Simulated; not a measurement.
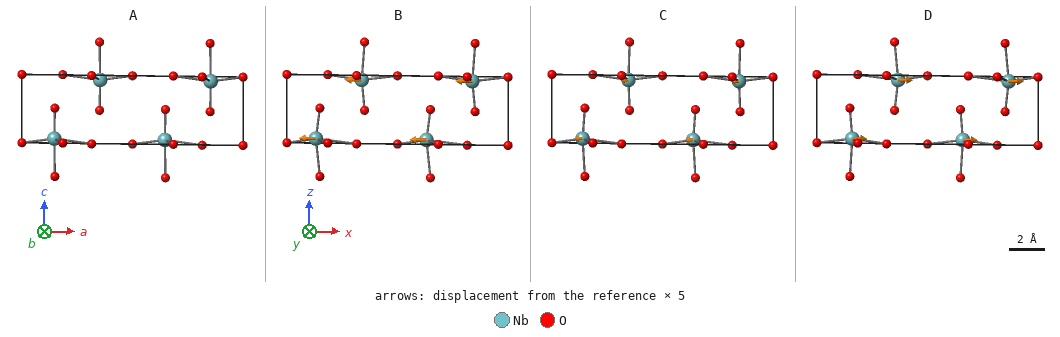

A scan of crystalline Nb2O5 (C2/m): the whole Nb sublattice is shifted rigidly, along Cartesian [1 0 0], all else fixed. A ball-and-stick model of the conventional cell (2 times the calculation's cell), repeated 1 × 2 × 1 with one cell outlined, seen along the b axis. Orange arrows: displacements from the reference. Lengths and directions refer to the drawn axes.

Level of theory: DFT r2SCAN, scalar-relativistic, plane waves, PAW. Settings: plane-wave cutoff 500 eV; k-point mesh 6 × 6 × 6; occupations gaussian; smearing width 0.05 eV; no spin polarisation. Energies (free energies at the smearing named) are counted from the relaxed crystal.

Question: Order these geometries by energy, lowest first.

Answer: Lowest first: A (the displacement 0.00 Å, 0 meV/cell), C (the displacement −0.10 Å, 104 meV/cell), D (the displacement 0.175 Å, 366 meV/cell), B (the displacement −0.20 Å, 505 meV/cell). Over the whole scan: the lowest computed point lies at the displacement 0.00 Å (0 meV/cell). The end points stand at 505 meV/cell (−0.20 Å) and 505 meV/cell (0.20 Å). A fit over the points gives a curvature at zero of about 20 eV/Å² per cell. The well is symmetric. At the highest point the shortest interatomic distance is 1.71 Å, against 1.77 Å in the reference. The distortion takes the space group from C2/m to Cm.

Run times: 9 of the runs behind this (r2SCAN single point; inputs of 7 atoms) needed 17 to 25 s of wall time each (median 23 s), on 2 threads of Intel Xeon Platinum 8259CL (Skylake/Cascade Lake). Launch command: `dft run input.yaml --threads 2 --pin off --max-ram 5120MiB --backend cpu --events-out ev --progress --plain --runs-dir out`. The hosts were shared with other jobs. The program was a development build.
